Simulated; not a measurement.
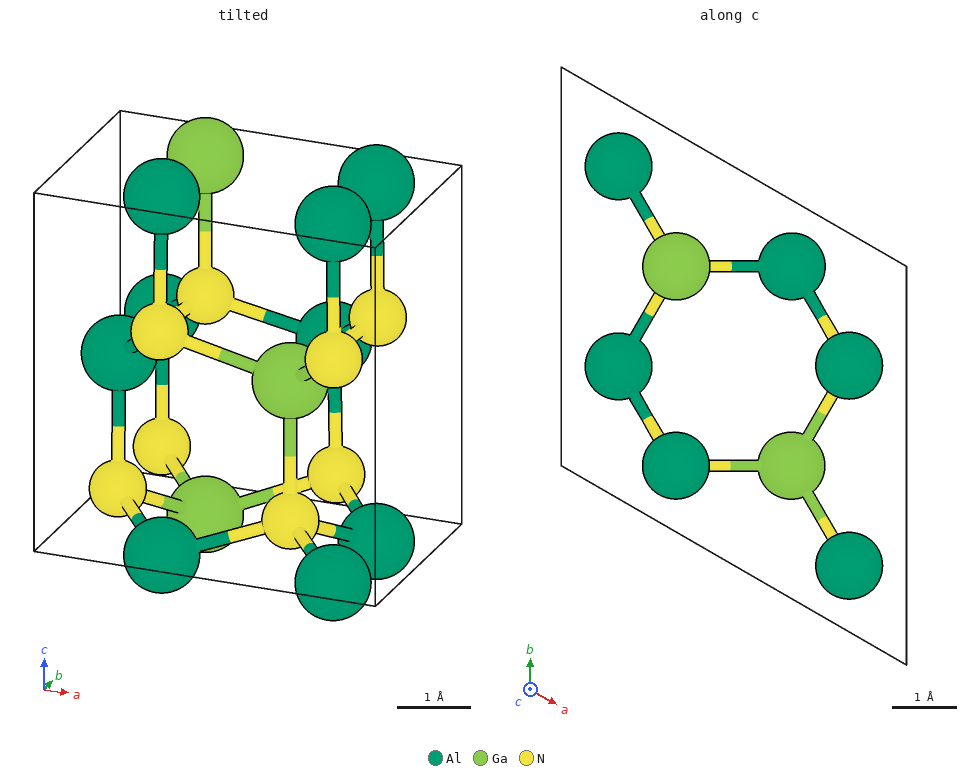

Crystal structure, ball-and-stick style, seen slightly off an axis and along the c axis. The conventional unit cell is drawn as a box.

The cell measures a = 6.25 Å, b = 6.25 Å, c = 5.04 Å, α = 90.00°, β = 90.00°, γ = 120.00°.

The bonds drawn are Al–N up to 2.38 Å, Ga–N up to 2.45 Å (cut-off distances).

> Determine the stoichiometry.

Al₃GaN₄. The cell holds 6 Al, 2 Ga, 8 N, counting shared atoms by their share.

> State the space group and its number.

P6_3mc (No. 186), with Al on 6c, Ga on 2b, N on 6c and N on 2b.

> What is the coordination of Ga?

Four N in a tetrahedral arrangement at about 1.9 Å.

> Describe the bonded network.

The bonds build a three-dimensional framework.

The structure comes from a structure listed in the Materials Project, with elements exchanged, so it need not be a known form of the compound. A relaxation with DFT r2SCAN, scalar-relativistic, plane waves, PAW gave the geometry drawn.

Run time: the r2SCAN cell relaxation behind this (16 atoms in its input) needed 1.9 min of wall time on 2 threads of Arm Neoverse V2, with a peak memory of 0.87 GiB. The host was shared, so the time is rough. The program was a development build.
